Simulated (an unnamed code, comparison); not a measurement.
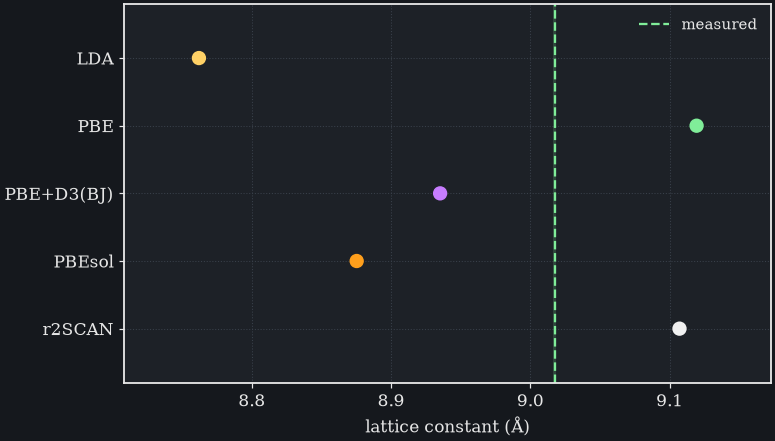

**Figure.** Lattice constant c (P4nc, standard setting) by several levels of theory beside the measured value for Ba₅In₄Bi₅ (tetragonal, noncentrosymmetric), space group P4nc (No. 104).

The measurement: single crystal X-ray diffraction; In-flux-grown single crystal.

Settings: LDA: 420 eV, k mesh 4×4×4, own relaxed cell; PBE: 420 eV, k mesh 4×4×4, own relaxed cell; PBE+D3(BJ): 420 eV, k mesh 4×4×4, own relaxed cell; PBEsol: 420 eV, k mesh 4×4×4, own relaxed cell; r2SCAN: 500 eV, k mesh 4×4×4, own relaxed cell.

The measured value is 9.0174 ± 0.0011 Å. About equally near: PBE+D3(BJ); r2SCAN; PBE. From nearest to farthest: PBE+D3(BJ) 8.935 (−0.9 %); r2SCAN 9.107 (+1.0 %); PBE 9.119 (+1.1 %); PBEsol 8.875 (−1.6 %); LDA 8.762 (−2.8 %) (values in Å). The measurement lies within the span of the levels: LDA falls short and PBE overshoots, the usual pattern of over- and underbinding.

Computed with the unnamed code: density functional and related methods for the ideal system with static nuclei, beside a published experiment.

- measurement temperature: 293 K

Keep in mind: about the measurement and the calculation: same quantity in the same P4nc setting; measured at 293 K, computed for static nuclei.

Notes kept with the whole set of runs made for this paper; some concern runs or levels that aren't shown here:
- Cells, moduli and phonons were computed without spin-orbit coupling.

Wall-clock times with 28 atoms in the input, where recorded: PBE single point, 7.1 s; PBE cell relaxation, 3.8 min; LDA cell relaxation, 4.1 min; PBE+D3(BJ) cell relaxation, 4.1 min; PBEsol cell relaxation, 4.2 min; r2SCAN cell relaxation, 6 min. They ran on 8 threads of Intel Xeon 6975P-C (Granite Rapids). Each time covers all that its run computed. The hosts were shared, so the times are rough. The unnamed code was a development build.
